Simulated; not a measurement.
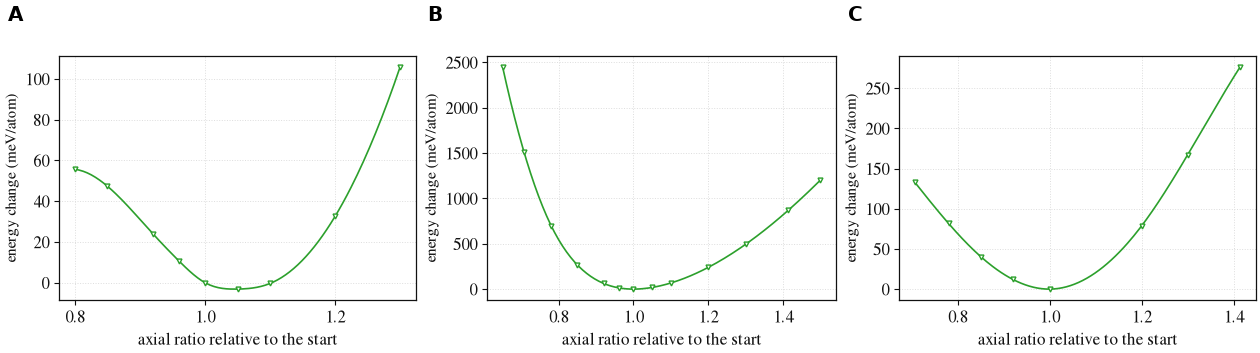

Each panel shows the energy change against relative axial ratio for one of these solids: Ge, Cmcm (No. 63), 18.3 Å³/atom, path axial; InSb, F-43m (No. 216), 34.0 Å³/atom, path tetragonal; TiC, Fm-3m (No. 225), 10.1 Å³/atom, path tetragonal.

Method: deformation of a crystal at fixed volume, lengths along the axis scaled against those across it, fractional coordinates fixed, by plane-wave density functional theory with PAW datasets, free energies less that of the undisturbed cell, pressure positive in compression; scalar-relativistic. Level: PBEsol, no spin polarisation.

Which panel belongs to which solid?

A is Ge (energy change from −3 meV/atom to 106 meV/atom); B is TiC (energy change from 0 meV/atom to 2449 meV/atom); C is InSb (energy change from 0 meV/atom to 276 meV/atom).

For Ge, limits of the calculation: reference crystal is not relaxed; the atomic fractions, and in a volume scan the shape, are frozen while scaling, which makes layered, chain and framework solids too stiff.

For InSb, limits of the calculation: reference crystal is not relaxed.

For TiC, limits of the calculation: atoms far too close at some points of the scan; reference crystal is not relaxed.

Timing: 30 of the runs behind this (PBEsol single point; inputs of 2 atoms) took 11 s to 1.8 min of wall time each (median 23 s), on one thread of various AMD EPYC and Intel Xeon processors. Launch command: `dft run input.yaml --threads 1 --pin off --max-ram 2560MiB --backend cpu --events-out ev --progress --plain --runs-dir out`. The hosts were shared, so the times are rough. The program was a development build.
